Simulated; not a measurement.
Run report: Ge, single-point calculation (part 2 of 2)

Continued. System: Ge (slab, 16 atoms in the cell). Method: DFT PBE+D3(BJ), scalar-relativistic, plane waves, PAW, no spin polarisation; cutoff 420 eV, 3×3×1 k-mesh, Gaussian smearing of 0.1 eV. The structure derives from an entry of the Crystallography Open Database. It belongs to a series of runs on one base structure; here: the slab at its places in the relaxed adsorbed structure.

Geometry of the input (Å; fractional positions):
```
8.0601  0.0000  0.0000
-4.0301  6.9803  0.0000
0.0000  0.0000  24.1396
Ge 0.6667  0.3333  0.3314
Ge 0.6667  0.8333  0.3314
Ge 0.1667  0.3333  0.3314
Ge 0.1667  0.8333  0.3314
Ge 0.5000  0.5000  0.3655
Ge 0.5000  0.0000  0.3655
Ge 0.0000  0.5000  0.3655
Ge 0.0000  0.0000  0.3655
Ge 0.1043  0.3967  0.4528
Ge 0.0696  -0.1028  0.4586
Ge 0.6042  0.4232  0.4560
Ge 0.5992  -0.0988  0.4578
Ge 0.9351  0.5637  0.4945
Ge 0.9234  0.0805  0.5005
Ge 0.4237  0.5739  0.4985
Ge 0.4203  0.0742  0.4759
```

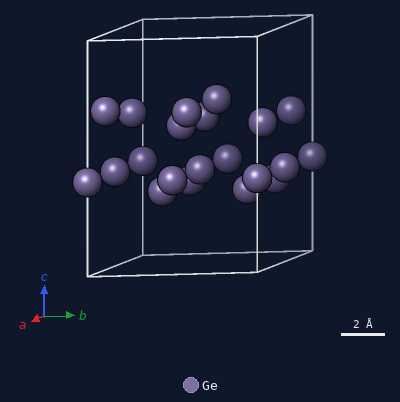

**Figure 1.** The input geometry (spheres-only view of the cell of the calculation, with the vacuum cut short, seen slightly off an axis).

**The program's output, continued**
```
--- Forces (eV/Å), atoms counted from 1 ---
  atom   1  Ge     0.09918716    -0.06830703    -0.13481798
  atom   2  Ge     0.17991239    -0.08852349    -0.31716180
  atom   3  Ge     0.17837664    -0.12452603    -0.19908570
  atom   4  Ge     0.10201367    -0.03863394    -0.08641750
  atom   5  Ge    -0.20115927     0.25093774     0.15395476
  atom   6  Ge    -0.06983372     0.03252003     0.13843774
  atom   7  Ge    -0.25801905     0.16057142     0.29733103
  atom   8  Ge    -0.24456539    -0.00097251     0.23019510
  atom   9  Ge    -0.04290770     0.02007052     0.02261709
  atom  10  Ge     0.11404536     0.04193580     0.03885636
  atom  11  Ge    -0.00545190    -0.11856983     0.21354947
  atom  12  Ge     0.00860769    -0.01043436    -0.03584162
  atom  13  Ge    -0.01116558     0.00345880    -0.12916490
  atom  14  Ge     0.06402333    -0.01691375    -0.14159989
  atom  15  Ge     0.09249600    -0.06639053    -0.11932097
  atom  16  Ge    -0.00556784     0.02378254     0.06849755
  max |Σ_I F_I| component: 2.88e-5 eV/Å
--- Band table (eV; the first three rows and the last of 5) ---
  k-point 0: bands = ["-25.7093", "-25.7030", "-25.6929", "-25.6838", "-25.6770", "-25.6658", "-25.6626", "-25.6597", "-25.6484", "-25.6362", "-25.6306", "-25.6252", "-25.6211", "-25.6183", "-25.6131", "-25.6081", "-25.6006", "-25.5947", "-25.5857", "-25.5831", "-25.5794", "-25.5714", "-25.5596", "-25.5510", "-25.5462", "-25.5455", "-25.5435", "-25.5390", "-25.5297", "-25.5247", "-25.5211", "-25.5065", "-25.5032", "-25.5021", "-25.4947", "-25.4941", "-25.4870", "-25.4837", "-25.4801", "-25.4776", "-25.4760", "-25.4688", "-25.4650", "-25.4556", "-25.4544", "-25.4491", "-25.4423", "-25.4398", "-25.4339", "-25.4184", "-25.4064", "-25.4036", "-25.3943", "-25.3938", "-25.3825", "-25.3796", "-25.3661", "-25.3491", "-25.3468", "-25.3379", "-25.3359", "-25.3211", "-25.3190", "-25.3133", "-25.3082", "-25.3061", "-25.3011", "-25.2925", "-25.2921", "-25.2910", "-25.2864", "-25.2786", "-25.2755", "-25.2690", "-25.2587", "-25.2505", "-25.2428", "-25.2409", "-25.2362", "-25.2273", "-13.1621", "-11.6502", "-11.3410", "-11.2398", "-10.5959", "-10.4838", "-9.7456", "-9.7013", "-9.2073", "-8.7203", "-8.5681", "-8.2527", "-8.1531", "-7.6461", "-6.4942", "-4.2088", "-4.0594", "-3.8504", "-3.5370", "-3.2732", "-3.1853", "-3.1046", "-2.9265", "-2.8278", "-2.5942", "-2.4067", "-2.3148", "-2.0625", "-1.9132", "-1.5675", "-1.5519", "-1.2965", "-0.9297", "-0.5985", "-0.2859", "-0.2176", "-0.0600", "0.0518", "0.1764", "0.4504", "0.7145", "0.7495", "0.9480", "1.1279", "1.4490", "1.5678", "1.9259", "2.3936", "2.6808", "2.8509", "3.1553", "3.3534", "3.4698", "3.9170", "3.9573"]
  k-point 1: bands = ["-25.7106", "-25.7058", "-25.6957", "-25.6859", "-25.6816", "-25.6668", "-25.6616", "-25.6578", "-25.6482", "-25.6402", "-25.6316", "-25.6267", "-25.6246", "-25.6170", "-25.6083", "-25.6057", "-25.5976", "-25.5929", "-25.5851", "-25.5788", "-25.5767", "-25.5666", "-25.5565", "-25.5514", "-25.5476", "-25.5449", "-25.5426", "-25.5372", "-25.5310", "-25.5255", "-25.5157", "-25.5070", "-25.5007", "-25.4976", "-25.4952", "-25.4939", "-25.4863", "-25.4843", "-25.4793", "-25.4783", "-25.4717", "-25.4656", "-25.4617", "-25.4583", "-25.4514", "-25.4491", "-25.4458", "-25.4375", "-25.4348", "-25.4270", "-25.4199", "-25.4035", "-25.3959", "-25.3891", "-25.3783", "-25.3739", "-25.3714", "-25.3602", "-25.3477", "-25.3388", "-25.3337", "-25.3276", "-25.3231", "-25.3133", "-25.3123", "-25.3068", "-25.3039", "-25.2948", "-25.2928", "-25.2900", "-25.2861", "-25.2790", "-25.2762", "-25.2695", "-25.2584", "-25.2473", "-25.2461", "-25.2337", "-25.2279", "-25.2235", "-12.8687", "-12.0471", "-11.3529", "-11.2993", "-11.0663", "-10.4875", "-9.9520", "-9.7533", "-9.1240", "-8.8125", "-7.7096", "-7.6481", "-7.3892", "-6.8171", "-6.4860", "-4.9661", "-4.6368", "-4.4558", "-4.3003", "-4.0136", "-3.7824", "-3.4436", "-3.3036", "-3.0890", "-2.9466", "-2.6885", "-2.2657", "-2.1585", "-2.0108", "-1.9577", "-1.8391", "-1.5125", "-0.7952", "-0.4673", "0.1243", "0.2736", "0.6411", "0.8712", "0.9763", "1.0248", "1.2326", "1.7256", "1.7638", "1.8654", "2.0103", "2.2375", "2.7509", "2.9386", "3.1497", "3.2520", "3.3320", "3.4240", "3.4630", "3.6430", "3.8264"]
  k-point 2: bands = ["-25.7107", "-25.7066", "-25.6952", "-25.6861", "-25.6806", "-25.6668", "-25.6628", "-25.6571", "-25.6487", "-25.6398", "-25.6298", "-25.6265", "-25.6235", "-25.6161", "-25.6114", "-25.6062", "-25.5990", "-25.5919", "-25.5891", "-25.5780", "-25.5733", "-25.5652", "-25.5588", "-25.5504", "-25.5482", "-25.5441", "-25.5418", "-25.5390", "-25.5339", "-25.5223", "-25.5158", "-25.5066", "-25.5014", "-25.4990", "-25.4942", "-25.4925", "-25.4867", "-25.4841", "-25.4795", "-25.4774", "-25.4723", "-25.4650", "-25.4629", "-25.4584", "-25.4515", "-25.4494", "-25.4444", "-25.4379", "-25.4343", "-25.4269", "-25.4201", "-25.4031", "-25.3961", "-25.3901", "-25.3788", "-25.3733", "-25.3718", "-25.3604", "-25.3473", "-25.3397", "-25.3329", "-25.3282", "-25.3234", "-25.3146", "-25.3114", "-25.3069", "-25.3025", "-25.2951", "-25.2929", "-25.2900", "-25.2860", "-25.2782", "-25.2763", "-25.2683", "-25.2604", "-25.2470", "-25.2464", "-25.2336", "-25.2277", "-25.2235", "-12.8687", "-12.0458", "-11.3595", "-11.2890", "-11.0758", "-10.4861", "-9.9513", "-9.7533", "-9.1150", "-8.8141", "-7.7142", "-7.6468", "-7.3861", "-6.8265", "-6.4835", "-4.9702", "-4.6362", "-4.4574", "-4.3004", "-3.9894", "-3.7953", "-3.4588", "-3.3073", "-3.0782", "-2.9430", "-2.6845", "-2.2703", "-2.1626", "-2.0156", "-1.9664", "-1.8386", "-1.4875", "-0.8082", "-0.4455", "0.1244", "0.2722", "0.6590", "0.8695", "0.9691", "1.0110", "1.2302", "1.7166", "1.7408", "1.8577", "2.0327", "2.2287", "2.7561", "2.9477", "3.1339", "3.2635", "3.3447", "3.4290", "3.4626", "3.6478", "3.8318"]
  k-point 4: bands = ["-25.7117", "-25.7073", "-25.6955", "-25.6845", "-25.6779", "-25.6662", "-25.6636", "-25.6608", "-25.6523", "-25.6412", "-25.6304", "-25.6267", "-25.6216", "-25.6144", "-25.6088", "-25.6046", "-25.5972", "-25.5962", "-25.5876", "-25.5770", "-25.5727", "-25.5633", "-25.5567", "-25.5482", "-25.5463", "-25.5436", "-25.5404", "-25.5360", "-25.5300", "-25.5262", "-25.5206", "-25.5130", "-25.5025", "-25.4997", "-25.4945", "-25.4913", "-25.4847", "-25.4823", "-25.4795", "-25.4753", "-25.4713", "-25.4692", "-25.4600", "-25.4583", "-25.4563", "-25.4535", "-25.4427", "-25.4373", "-25.4338", "-25.4263", "-25.4205", "-25.4118", "-25.3952", "-25.3929", "-25.3809", "-25.3764", "-25.3733", "-25.3526", "-25.3451", "-25.3386", "-25.3373", "-25.3293", "-25.3180", "-25.3136", "-25.3096", "-25.3050", "-25.3029", "-25.2936", "-25.2909", "-25.2904", "-25.2887", "-25.2772", "-25.2705", "-25.2677", "-25.2560", "-25.2485", "-25.2390", "-25.2375", "-25.2352", "-25.2286", "-12.8512", "-11.9362", "-11.4251", "-11.3348", "-11.3091", "-10.5482", "-9.7753", "-9.7172", "-8.4702", "-8.3318", "-8.1946", "-8.0432", "-7.9603", "-6.6907", "-6.2926", "-4.8764", "-4.7585", "-4.5586", "-4.3404", "-3.7476", "-3.7021", "-3.5963", "-3.4992", "-3.4059", "-3.2153", "-2.3849", "-2.0992", "-1.9891", "-1.7257", "-1.6365", "-1.4854", "-1.3560", "-1.0795", "-0.0697", "0.0361", "0.1639", "0.2948", "0.5266", "0.6001", "0.8200", "1.3148", "1.3558", "1.8513", "2.0467", "2.3187", "2.6013", "2.6363", "2.7958", "2.9187", "3.1771", "3.2249", "3.3934", "3.4239", "3.7032", "3.8799"]
```

**Results in brief**

```tsv
quantity	value
outcome	converged
electrons treated	224
free energy	−68717.3148 eV
vacuum level above the Fermi level, top face	4.59 eV
vacuum level above the Fermi level, bottom face	4.54 eV
Fermi energy	−1.156 eV
gap on the k-point mesh	0.16 eV
work function (upper face)	4.59 eV
largest force (length of the vector)	0.425 eV/Å
hardware	4 threads of Intel Xeon (Granite Rapids), 32 GiB of memory available, shared host
wall time	14 s (CPU time 54 s)
peak memory	3.2 GiB
```
